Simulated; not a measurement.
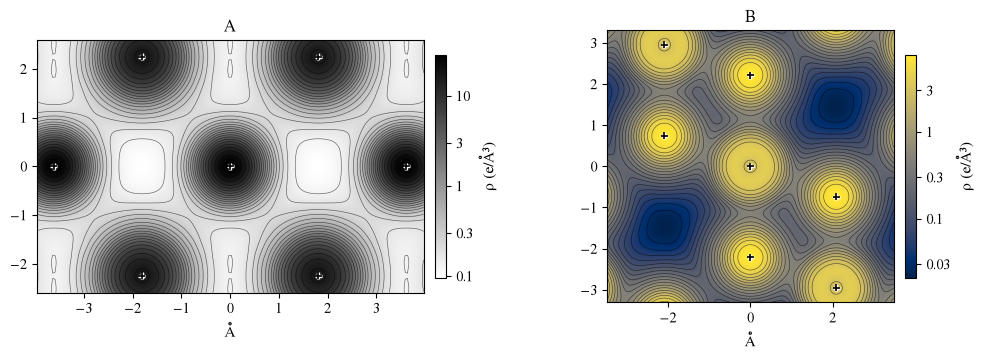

The valence charge density (pseudo) of 2 systems, each on a plane through atoms (crosses mark nuclei in the plane).

Theory: DFT PBE, scalar-relativistic, plane waves, PAW.

System 1: MnHg, the (11̄0) plane of the conventional cell. Space group P4/mmm; changed on purpose from its base cell (biaxial strain in the a-b plane, c and atoms relaxed: -4.5 %); spin-polarised.

```
Mn Hg
1.0
     3.17467    0.00000    0.00000
     0.00000    3.17467    0.00000
     0.00000    0.00000    3.61739
Mn Hg
1 1
Direct
  0.50000 0.50000 0.50000
  0.00000 0.00000 0.00000
```

System 2: ZrO$_{2}$, the (11̄0) plane of the calculation cell. Space group Fm-3m.

```cif
data_structure
_symmetry_space_group_name_H-M 'P 1'
_symmetry_Int_Tables_number 1
_cell_length_a 3.6174
_cell_length_b 3.6174
_cell_length_c 6.2655
_cell_angle_alpha 73.221
_cell_angle_beta 73.221
_cell_angle_gamma 60.000
_cell_volume 66.94
loop_
_atom_site_label
_atom_site_type_symbol
_atom_site_fract_x
_atom_site_fract_y
_atom_site_fract_z
_atom_site_occupancy
Zr1 Zr 0.00000 0.00000 0.00000 1
Zr2 Zr 0.50000 0.50000 0.50000 1
O1 O 0.12500 0.12500 0.62500 1
O2 O 0.62500 0.62500 0.12500 1
O3 O 0.37500 0.37500 0.87500 1
O4 O 0.87500 0.87500 0.37500 1
```

Q: Which map belongs to which system?

A: Panel A is system 1, MnHg: the plane holds Mn and Hg. Mn–Hg (2.88 Å): ρ at the midpoint is about 0.24 e/Å³. Panel B is system 2, ZrO$_{2}$: the plane holds Zr and O. Zr–O (2.22 Å): ρ is about 0.51 e/Å³ halfway.

Wall-clock times: PBE single point (6 atoms), 12 s; PBE cell relaxation (2 atoms), 4.7 min. They ran on one thread of Arm Neoverse V2. Launch command: `dft run input.yaml --threads 1 --pin off --max-ram 2560MiB --backend cpu --events-out ev --progress --plain --runs-dir out`. The times give a sense of scale, and aren't a controlled comparison. The hosts were shared, so the times are rough. The program was a development build.
